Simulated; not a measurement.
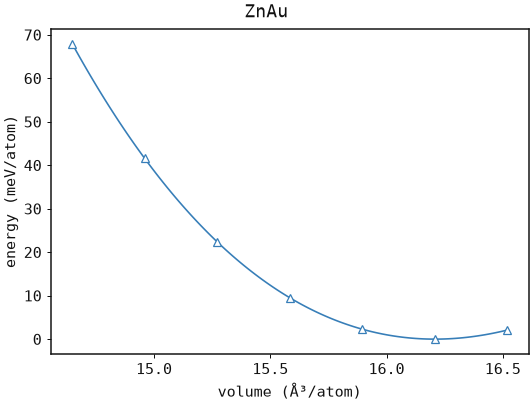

Plotted: energy against volume for ZnAu, space group Pm-3m (No. 221).

Structure:
```cif
data_structure
_symmetry_space_group_name_H-M 'P 1'
_symmetry_Int_Tables_number 1
_cell_length_a 3.1470
_cell_length_b 3.1470
_cell_length_c 3.1470
_cell_angle_alpha 90.000
_cell_angle_beta 90.000
_cell_angle_gamma 90.000
_cell_volume 31.17
loop_
_atom_site_label
_atom_site_type_symbol
_atom_site_fract_x
_atom_site_fract_y
_atom_site_fract_z
_atom_site_occupancy
Au1 Au 0.00000 0.00000 0.00000 1
Zn1 Zn 0.50000 0.50000 0.50000 1
```

How it was computed, with an electronic-structure code: plane-wave DFT, no spin polarisation; energies at scaled volumes of the given cell, shape and fractions fixed, counted from the fit's minimum, third-order Birch-Murnaghan fit. Level: PBE.

k mesh 8×8×8; occupations Fermi–Dirac; smearing width 0.05 eV; potentials built-in PAW; wave cutoff 420 eV; density cutoff 1680 eV.

This calculation gives: equilibrium volume 16.21 Å³/atom and bulk modulus 117 GPa.

Now Au is replaced by Cu on all its sites, which gives ZnCu in the same structure. The second calculation uses k mesh 9×9×9. How do these quantities change?

The equilibrium volume falls from 16.21 to 13.05 Å³/atom (−19 %) and the bulk modulus falls from 117 to 114 GPa (−2.6 %).

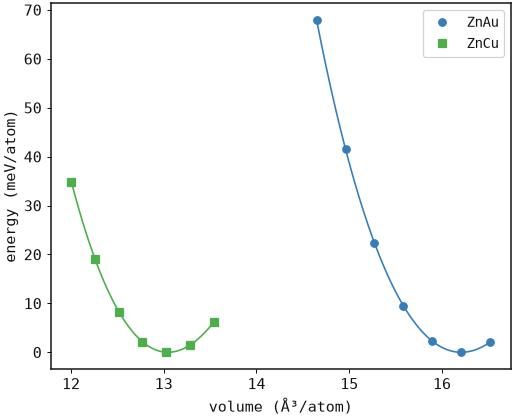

The two results together.

For ZnAu, limits of the calculation: spin-orbit coupling left out, heavy elements.

V0 and the bulk modulus come from third-order Birch–Murnaghan fits.

Time and hardware: of two timed runs behind this (PBE equation of state; inputs of 2 atoms), the shorter took 4.9 s of wall time and the longer 5.2 s, on 2 threads of Arm Neoverse V1 or Arm Neoverse V2. The hosts were shared, so the times are rough. The program was a development build.
